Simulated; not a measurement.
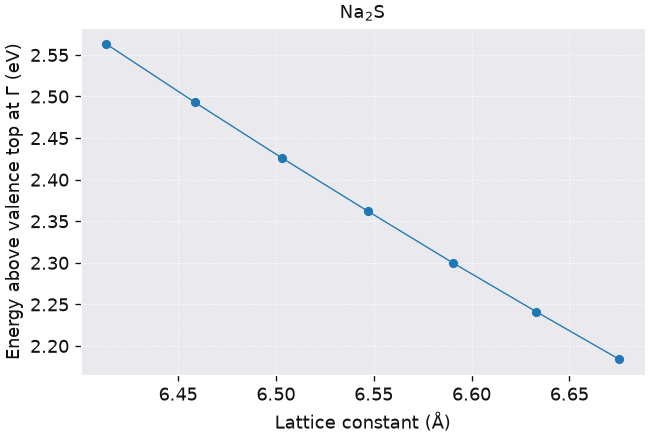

Lowest conduction level at Γ, counted from the valence-band top at Γ.

System: antifluorite-type Na$_{2}$S, space group Fm-3m (No. 225), 3 atoms in the primitive cell. The cell is scaled uniformly. Level of theory: PBEsol, all-electron LAPW, no spin polarisation, no spin-orbit coupling, 7×7×7 k mesh.

Question: How does this level move from a = 6.413 Å to a = 6.675 Å?

Answer: Γ falls by 0.38 eV.

Question: What is the deformation potential dE/d ln V?

Answer: A straight line against ln V has a slope of −3.2 eV at Γ.

The values:
| cell | Γ (eV) | pressure (GPa) |
| --- | --- | --- |
| a = 6.413 Å | 2.56 | 1.3 |
| a = 6.459 Å | 2.49 | 0.6 |
| a = 6.503 Å | 2.43 | 0.0 |
| a = 6.547 Å | 2.36 | −0.6 |
| a = 6.590 Å | 2.30 | −1.1 |
| a = 6.633 Å | 2.24 | −1.6 |
| a = 6.675 Å | 2.18 | −2.0 |

LDA, GGA and most meta-GGA functionals understate gaps.

Timing: 7 timed runs behind this (PBEsol single point; inputs of 3 atoms) took 1.5 to 1.8 s of wall time each (median 1.5 s), on 2 threads of Intel Xeon Platinum 8488C (Sapphire Rapids). The hosts were shared, so the times are rough. The program was a development build.
